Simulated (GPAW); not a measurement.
# MgNi3C (Pm-3m) in GPAW: single point with PBEsol

Aim: the single point of MgNi3C with PBEsol.

Everything below comes from runs of GPAW 26.7.0. Logs are shortened: lines on timing, memory, paths and dates and some standing lists are left out, and cuts for length are marked. The log counts tension as positive stress, the text compression.

## (1) Starting point

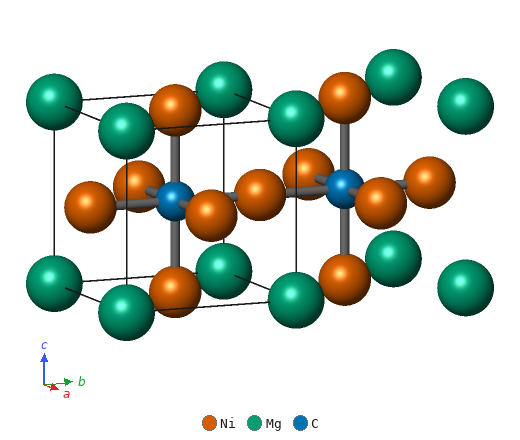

The structure, seen slightly off an axis (nickel orange, magnesium teal, carbon blue).

## (2) Single point, PBEsol, collinear spin, ferromagnetic start

Input file run.py:

```python
from ase import Atoms
from ase.dft.bandgap import bandgap
from ase.io import write
from ase.units import GPa
from gpaw import GPAW, PW, setup_paths

setup_paths.insert(0, '.')

atoms = Atoms(['Ni', 'Ni', 'Ni', 'Mg', 'C'],
              cell=[[3.8089, 0.0, 0.0],
                    [0.0, 3.8089, 0.0],
                    [0.0, 0.0, 3.8089]],
              scaled_positions=[[0.5, 0.5, 0.0],
                                [0.5, 0.0, 0.5],
                                [0.0, 0.5, 0.5],
                                [0.0, 0.0, 0.0],
                                [0.5, 0.5, 0.5]],
              pbc=True)
atoms.set_initial_magnetic_moments([2.0, 2.0, 2.0, 0.0, 0.0])

calc = GPAW(mode=PW(600),
            xc='PBEsol',
            kpts={'size': (6, 6, 6), 'gamma': True},
            occupations={'name': 'fermi-dirac', 'width': 0.05},
            nbands=53,
            maxiter=120,
            txt='gpaw.txt')
atoms.calc = calc
energy = atoms.get_potential_energy()
forces = atoms.get_forces()
stress = atoms.get_stress()
calc.write('gs.gpw')
write('result.traj', atoms)
print(f'Energy: {energy:.6f} eV')
print('Forces (eV/A):')
print(forces.round(4))
print('Stress (GPa):', (stress / GPa).round(3))
print('Moments:', calc.get_magnetic_moments().round(3))
print('Fermi level:', round(calc.get_fermi_level(), 4), 'eV')
print(f'Gap: {bandgap(calc)[0]:.4f} eV, direct: {bandgap(calc, direct=True)[0]:.4f} eV')
```

Potentials or basis: PAW data sets generated in the run's folder for this functional, pw.

Command:

```console
$ gpaw-setup -f PBEsol C Mg Ni
$ OMP_NUM_THREADS=1 python run.py
```

gpaw.txt:

```text
__  _  _
 | _ |_)|_||  |
 |__||  | ||/\| - 26.7.0

Input parameters:
  mode=PW(ecut=600.0),
  kpts=MonkhorstPack(size=(6, 6, 6), gamma=True),
  maxiter=120,
  nbands=53,
  occupations=Occupations(name='fermi-dirac', width=0.05),
  xc=XC(name='PBEsol')

Diagonalizing LCAO Hamiltonian
Converting LCAO to pw mode
   .--------.
  /|        |
 * |        |
 |Ni   C    |
 | |        |
 | .-Ni-----.
 |/    Ni  /
 Mg-------*

Atoms  # Å, Bohr magnetons
|   | symbol |        x |        y |        z |    initial magnetic moments |
|---|--------|----------|----------|----------|-----------------------------|
| 0 |     Ni | 1.904450 | 1.904450 | 0.000000 | ( 0.0000,  0.0000,  2.0000) |
| 1 |     Ni | 1.904450 | 0.000000 | 1.904450 | ( 0.0000,  0.0000,  2.0000) |
| 2 |     Ni | 0.000000 | 1.904450 | 1.904450 | ( 0.0000,  0.0000,  2.0000) |
| 3 |     Mg | 0.000000 | 0.000000 | 0.000000 | ( 0.0000,  0.0000,  0.0000) |
| 4 |      C | 1.904450 | 1.904450 | 1.904450 | ( 0.0000,  0.0000,  0.0000) |

Unit cell  # Å
| periodic |        x |        y |        z |  lengths |    angles |
|----------|----------|----------|----------|----------|-----------|
|      yes | 3.808900 | 0.000000 | 0.000000 | 3.808900 | 90.000000 |
|      yes | 0.000000 | 3.808900 | 0.000000 | 3.808900 | 90.000000 |
|      yes | 0.000000 | 0.000000 | 3.808900 | 3.808900 | 90.000000 |

Number of symmetries: 48
Symmetry operations  # r_c * U_cc + t_c -> r_c
|    | kind |            matrix            |
|----|------|------------------------------|
|  0 |  E   |  1, 0, 0,  0, 1, 0,  0, 0, 1 |
|  1 |  σ   |  1, 0, 0,  0, 1, 0,  0, 0,-1 |
|  2 |  σ   |  1, 0, 0,  0, 0, 1,  0, 1, 0 |
|  3 |  C4  |  1, 0, 0,  0, 0, 1,  0,-1, 0 |
|  4 |  C4  |  1, 0, 0,  0, 0,-1,  0, 1, 0 |
|  5 |  σ   |  1, 0, 0,  0, 0,-1,  0,-1, 0 |
|  6 |  σ   |  1, 0, 0,  0,-1, 0,  0, 0, 1 |
|  7 |  C2  |  1, 0, 0,  0,-1, 0,  0, 0,-1 |
|  8 |  σ   |  0, 1, 0,  1, 0, 0,  0, 0, 1 |
|  9 |  C2  |  0, 1, 0,  1, 0, 0,  0, 0,-1 |
| 10 |  C3  |  0, 1, 0,  0, 0, 1,  1, 0, 0 |
| 11 |  S6  |  0, 1, 0,  0, 0, 1, -1, 0, 0 |
| 12 |  S6  |  0, 1, 0,  0, 0,-1,  1, 0, 0 |
| 13 |  C3  |  0, 1, 0,  0, 0,-1, -1, 0, 0 |
| 14 |  C4  |  0, 1, 0, -1, 0, 0,  0, 0, 1 |
| 15 |  S4  |  0, 1, 0, -1, 0, 0,  0, 0,-1 |
| 16 |  C3  |  0, 0, 1,  1, 0, 0,  0, 1, 0 |
| 17 |  S6  |  0, 0, 1,  1, 0, 0,  0,-1, 0 |
| 18 |  σ   |  0, 0, 1,  0, 1, 0,  1, 0, 0 |
| 19 |  C4  |  0, 0, 1,  0, 1, 0, -1, 0, 0 |
| 20 |  C2  |  0, 0, 1,  0,-1, 0,  1, 0, 0 |
| 21 |  S4  |  0, 0, 1,  0,-1, 0, -1, 0, 0 |
| 22 |  S6  |  0, 0, 1, -1, 0, 0,  0, 1, 0 |
| 23 |  C3  |  0, 0, 1, -1, 0, 0,  0,-1, 0 |
| 24 |  S6  |  0, 0,-1,  1, 0, 0,  0, 1, 0 |
| 25 |  C3  |  0, 0,-1,  1, 0, 0,  0,-1, 0 |
| 26 |  C4  |  0, 0,-1,  0, 1, 0,  1, 0, 0 |
| 27 |  σ   |  0, 0,-1,  0, 1, 0, -1, 0, 0 |
| 28 |  S4  |  0, 0,-1,  0,-1, 0,  1, 0, 0 |
| 29 |  C2  |  0, 0,-1,  0,-1, 0, -1, 0, 0 |
| 30 |  C3  |  0, 0,-1, -1, 0, 0,  0, 1, 0 |
| 31 |  S6  |  0, 0,-1, -1, 0, 0,  0,-1, 0 |
| 32 |  C4  |  0,-1, 0,  1, 0, 0,  0, 0, 1 |
| 33 |  S4  |  0,-1, 0,  1, 0, 0,  0, 0,-1 |
| 34 |  S6  |  0,-1, 0,  0, 0, 1,  1, 0, 0 |
| 35 |  C3  |  0,-1, 0,  0, 0, 1, -1, 0, 0 |
| 36 |  C3  |  0,-1, 0,  0, 0,-1,  1, 0, 0 |
| 37 |  S6  |  0,-1, 0,  0, 0,-1, -1, 0, 0 |
| 38 |  σ   |  0,-1, 0, -1, 0, 0,  0, 0, 1 |
| 39 |  C2  |  0,-1, 0, -1, 0, 0,  0, 0,-1 |
| 40 |  σ   | -1, 0, 0,  0, 1, 0,  0, 0, 1 |
| 41 |  C2  | -1, 0, 0,  0, 1, 0,  0, 0,-1 |
| 42 |  C2  | -1, 0, 0,  0, 0, 1,  0, 1, 0 |
| 43 |  S4  | -1, 0, 0,  0, 0, 1,  0,-1, 0 |
| 44 |  S4  | -1, 0, 0,  0, 0,-1,  0, 1, 0 |
| 45 |  C2  | -1, 0, 0,  0, 0,-1,  0,-1, 0 |
| 46 |  C2  | -1, 0, 0,  0,-1, 0,  0, 0, 1 |
| 47 |  i   | -1, 0, 0,  0,-1, 0,  0, 0,-1 |

BZ-sampling:
  Number of BZ points: 216
  Number of IBZ points: 20

  Monkhorst-Pack size: [6, 6, 6]
  Monkhorst-Pack shift: [0.08333333333333333, 0.08333333333333333, 0.08333333333333333]

K-points  # in reciprocal-cell coordinates
|     |                                coordinates |     weight |
|-----|--------------------------------------------|------------|
|   0 | (  0.00000000,   0.00000000,   0.00000000) | 0.00462963 |
|   1 | (  0.16666667,   0.00000000,   0.00000000) | 0.02777778 |
|   2 | (  0.16666667,   0.16666667,   0.00000000) | 0.05555556 |
|   3 | (  0.16666667,   0.16666667,   0.16666667) | 0.03703704 |
|   4 | (  0.33333333,   0.00000000,   0.00000000) | 0.02777778 |
|   5 | (  0.33333333,   0.16666667,   0.00000000) | 0.11111111 |
|   6 | (  0.33333333,   0.16666667,   0.16666667) | 0.11111111 |
|   7 | (  0.33333333,   0.33333333,   0.00000000) | 0.05555556 |
|   8 | (  0.33333333,   0.33333333,   0.16666667) | 0.11111111 |
|   9 | (  0.33333333,   0.33333333,   0.33333333) | 0.03703704 |
| ... |                                            |            |
|  19 | (  0.50000000,   0.50000000,   0.50000000) | 0.00462963 |

Plane wave coefficients: 1856
Cutoff: 600.0 eV

Spin-components: 2 (collinear spins)
Bands:           53
Projectors:      28
Spin-degeneracy: 1
Datatype:        complex128

Parallelization:
  kpt:    1
  domain: 1
  band:   1

Density:
  Valence electrons: 62.0
  Components: 2
  Grid points: [24 24 24]
  Charge: 0.0  # |e|

Potential:
  Grid points: [24 24 24]

species:
  Ni:
    name:    Nickel
    Z:       28.0
    valence: 16
    core:    12
    charge:  0.0  # [|e|]
    compensation charges:
      type: gauss
      rc: 0.36  # [Å]
      lmax: 2
    cutoffs:
      filter: 2.14  # [Å]
      core: 1.98  # [Å]
    projectors
    | kind |    occ | energy [eV] | rcut [Å] |
    |------|--------|-------------|----------|
    |   4s |  2.000 |      -5.661 |    1.164 |
    |   3p |  6.000 |     -71.261 |    1.207 |
    |   4p |  0.000 |      -1.193 |    1.207 |
    |   3d |  8.000 |      -8.901 |    1.138 |
    |    s |        |      21.550 |    1.164 |
    |    d |        |      18.310 |    1.138 |

    Using partial waves for Ni as LCAO basis

  Mg:
    name:    Magnesium
    Z:       12.0
    valence: 10
    core:    2
    charge:  0.0  # [|e|]
    compensation charges:
      type: gauss
      rc: 0.33  # [Å]
      lmax: 2
    cutoffs:
      filter: 1.86  # [Å]
      core: 0.54  # [Å]
    projectors
    | kind |    occ | energy [eV] | rcut [Å] |
    |------|--------|-------------|----------|
    |   2s |  2.000 |     -79.588 |    1.090 |
    |   3s |  2.000 |      -4.679 |    1.090 |
    |   2p |  6.000 |     -46.550 |    1.085 |
    |   3p |  0.000 |      -1.306 |    1.085 |
    |    d |        |       0.000 |    1.037 |

    Using partial waves for Mg as LCAO basis

  C:
    name:    Carbon
    Z:       6.0
    valence: 4
    core:    2
    charge:  0.0  # [|e|]
    compensation charges:
      type: gauss
      rc: 0.20  # [Å]
      lmax: 2
    cutoffs:
      filter: 1.14  # [Å]
      core: 1.14  # [Å]
    projectors
    | kind |    occ | energy [eV] | rcut [Å] |
    |------|--------|-------------|----------|
    |   2s |  2.000 |     -13.648 |    0.635 |
    |   2p |  2.000 |      -5.232 |    0.635 |
    |    s |        |      13.563 |    0.635 |
    |    p |        |      21.979 |    0.635 |
    |    d |        |       0.000 |    0.635 |

    Using partial waves for C as LCAO basis

Reference energy: -130458.413787  # eV

eigensolver:
  PPCG
  Converge bands: occupied
  niter=2

density mixing:
  MSR1-Mixer
  Pratt-step length: 0.05
  Maximum mixing coefficient: 0.75
  Old densities: 10
  SVD Regularization: 0.005
  Good broyden scale: 1.0
  Trust region scale: 1.0
  Backstep threshold: 4.0
  History deletion threshold: 6.0
  Fourier metric: weight=20.0, sigma=0.015

occupation numbers:
  Fermi-Dirac:
    width: 0.0500  # eV

poisson solver:
  ecut: 4800.0  # eV

xc functional:
  name: PBEsol with 2 nearest neighbor stencil

convergence criteria:
- Maximum [total energy] change in last 3 cyles: 0.0005 eV / valence electron
- Maximum integral of absolute [dens]ity change: 0.0001 electrons / valence electron
- Maximum integral of absolute [eigenst]ate change: 4e-08 eV^2 / valence electron
maximum number of iterations: 120

SCF iterations
|iter     | |      energy | eigst |  dens |  magmom |
|---------|-|-------------|-------|-------|---------|
|iter:   1| |  -35.362529 | +0.59 |       |  +6.0070|
|iter:   2| |  -35.256916 | -1.21 | -0.93 |  +5.8081|
|iter:   3| |  -36.890899 | -1.69 | -1.00 |  +3.9744|
|iter:   4| |  -35.943831 | -2.07 | -1.00 |  +2.7940|
|iter:   5| |  -36.056824 | -2.06 | -1.31 |  +1.1067|
|iter:   6| |  -35.979735 | -3.05 | -1.66 |  +0.7673|
|iter:   7| |  -36.012969 | -3.50 | -1.97 |  +0.3824|
|iter:   8| |  -36.023690 | -4.05 | -2.25 |  +0.2546|
|iter:   9| |  -36.025430c| -4.36 | -2.57 |  +0.1782|
|iter:  10| |  -36.025501c| -5.53 | -3.15 |  +0.1232|
|iter:  11| |  -36.025488c| -5.67 | -3.33 |  +0.0550|
|iter:  12| |  -36.025483c| -6.67 | -3.68 |  +0.0284|
|iter:  13| |  -36.025482c| -7.11 | -3.93 |  +0.0099|
|iter:  14| |  -36.025483c| -7.76c| -4.40c|  +0.0030|

Converged in 14 steps
Energy contributions relative to reference atoms: (reference = -130458.413787)

Energy contributions:
  Kinetic:          23.405327
  Coulomb:         -15.642245
  Zero:              0.143981
  External:          0.000000
  Xc:              -43.912164
  Entropy:          -0.040763
  Spinorbit:         0.000000
  ----------------------------
  Free energy:     -36.045864
  Extrapolated:    -36.025483

dipole moment: (-13.247992, -13.247992, -13.247992)  # |e|*Ang

Total magnetic moment: (0.000000, 0.000000, 0.002995)

Local magnetic moments
|        x |        y |        z |
|----------|----------|----------|
| 0.000000 | 0.000000 | 0.000970 |  # Ni   0
| 0.000000 | 0.000000 | 0.000970 |  # Ni   1
| 0.000000 | 0.000000 | 0.000970 |  # Ni   2
| 0.000000 | 0.000000 | 0.000005 |  # Mg   3
| 0.000000 | 0.000000 | 0.000062 |  # C    4

Fermi level: 7.671
Eigenvalues  # (at kpt = [0.000, 0.000, 0.000])
| band index |      eig [eV] | occ [0-1] |      eig [eV] | occ [0-1] |
|------------|---------------|-----------|---------------|-----------|
|          0 |       -67.058 |     1.000 |       -67.058 |     1.000 |
|        ... |               |           |               |           |
|         24 |         6.023 |     1.000 |         6.024 |     1.000 |
|         25 |         6.327 |     1.000 |         6.328 |     1.000 |
|         26 |         6.327 |     1.000 |         6.328 |     1.000 |
|         27 |         6.327 |     1.000 |         6.328 |     1.000 |
|         28 |         6.952 |     1.000 |         6.953 |     1.000 |
|         29 |         6.952 |     1.000 |         6.953 |     1.000 |
[... 8 lines left out ...]
|         38 |        19.247 |     0.000 |        19.248 |     0.000 |
|         39 |        19.247 |     0.000 |        19.248 |     0.000 |
|        ... |               |           |               |           |
|         52 |        29.380 |     0.000 |        29.380 |     0.000 |

No gap
No difference between direct/indirect transitions

Forces  # eV/Ang
|        x |        y |       z |
|----------|----------|---------|
|  0.00000 | -0.00000 | 0.00000 |  # Ni   0
|  0.00000 |  0.00000 | 0.00000 |  # Ni   1
|  0.00000 |  0.00000 | 0.00000 |  # Ni   2
| -0.00000 | -0.00000 | 0.00000 |  # Mg   3
| -0.00000 |  0.00000 | 0.00000 |  # C    4

Stress tensor  # eV/Ang^3
|        x |        y |        z |
|----------|----------|----------|
| 0.021105 | 0.000000 | 0.000000 |
| 0.000000 | 0.021105 | 0.000000 |
| 0.000000 | 0.000000 | 0.021105 |

# Writing to gs.gpw (mode='')
```

It took 1.7 min on 1 thread of Arm Neoverse V2, shared host; peak memory 0.25 GiB.

Results:

```yaml
Free_energy: -36.0459 eV
Pressure: -3.4 GPa
Band_gap_on_the_k_mesh: none (metal or under the smearing width)
Net_moment: 0.00 μB per cell
```

Levels at points of the mesh, in eV from the Fermi level:
Spin up:
```
           k point  band 29  band 30  band 31  band 32  band 33  band 34
(0.00, 0.00, 0.00)    -0.72    -0.72    -0.72    -0.42     3.39     5.06
(0.50, 0.00, 0.00)    -0.98    -0.72     0.15     0.15     3.46     4.15
(0.50, 0.50, 0.00)    -0.97    -0.39    -0.08    -0.08     1.28     4.62
(0.50, 0.50, 0.50)    -1.03    -0.65    -0.65    -0.65     1.22     1.22
```
Spin down:
```csv
k point,band 29,band 30,band 31,band 32,band 33,band 34
"(0.00, 0.00, 0.00)",-0.72,-0.72,-0.72,-0.42,3.39,5.06
"(0.50, 0.00, 0.00)",-0.98,-0.72,0.15,0.15,3.46,4.15
"(0.50, 0.50, 0.00)",-0.97,-0.39,-0.07,-0.07,1.28,4.62
"(0.50, 0.50, 0.50)",-1.03,-0.65,-0.65,-0.65,1.22,1.22
```

Caveat: the cutoff is short for stress and forces, so pressures can be off by a GPa or more; the starting moments collapsed, and a magnetic state may lie lower; the stock nickel data set gives pressures a few GPa off other programs.
